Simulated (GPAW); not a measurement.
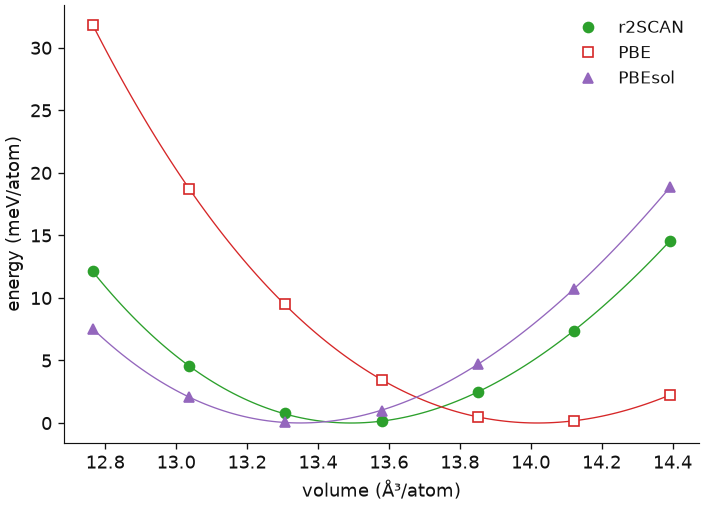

Plotted: energy against volume, with one curve for each functional, for CaF₂ (space group Fm-3m).

Calculation (GPAW 26.7.0): PAW DFT in plane waves, on a grid or in atomic orbitals, no spin polarisation; energies at scaled volumes of the given cell, shape and fractions fixed, counted from the fit's minimum, third-order Birch-Murnaghan fit. All runs: no spin polarisation.

```tsv
setting	value
k mesh	8×8×8
occupations	Fermi–Dirac
smearing width	0.05 eV
wave cutoff	800 eV
```

Settings that differ: r2SCAN: potentials GPAW-PAW-data-sets-(gpaw-data-1.2.1); PBE: potentials GPAW-PAW-data-sets-(gpaw-data-1.2.1); PBEsol: potentials PAW-data-sets-made-by gpaw-setup-for-the-functional.

Question: Order the curves by fitted equilibrium volume, smallest first.

Answer: PBEsol 13.350, r2SCAN 13.493, PBE 14.019 Å³/atom.

Question: Order the curves by fitted bulk modulus, smallest first.

Answer: PBE 75.7, PBEsol 86.0, r2SCAN 88.4 GPa.

Note: the fit and the printed pressures may not fully agree, or the minimum may lie near the end of the range (r2SCAN).

The computed values:

r2SCAN:
| volume (Å³/atom) | energy (meV/atom) |
| --- | --- |
| 12.76 | 12.15 |
| 13.04 | 4.52 |
| 13.31 | 0.80 |
| 13.58 | 0.12 |
| 13.85 | 2.49 |
| 14.12 | 7.36 |
| 14.39 | 14.58 |

PBE:
| volume (Å³/atom) | energy (meV/atom) |
| --- | --- |
| 12.76 | 31.84 |
| 13.04 | 18.73 |
| 13.31 | 9.48 |
| 13.58 | 3.44 |
| 13.85 | 0.50 |
| 14.12 | 0.17 |
| 14.39 | 2.25 |

PBEsol:
| volume (Å³/atom) | energy (meV/atom) |
| --- | --- |
| 12.76 | 7.55 |
| 13.04 | 2.04 |
| 13.31 | 0.09 |
| 13.58 | 0.99 |
| 13.85 | 4.70 |
| 14.12 | 10.72 |
| 14.39 | 18.88 |

Wall-clock times with 3 atoms in the input: PBE equation of state, 2.7 min on one thread of Arm Neoverse V2; PBEsol equation of state, 3.2 min on one thread of Arm Neoverse V1; r2SCAN equation of state, 5.8 min on 4 MPI ranks of Intel Xeon Platinum 8488C (Sapphire Rapids). This isn't a like-for-like benchmark. The hosts were shared with other jobs, which can slow a run.
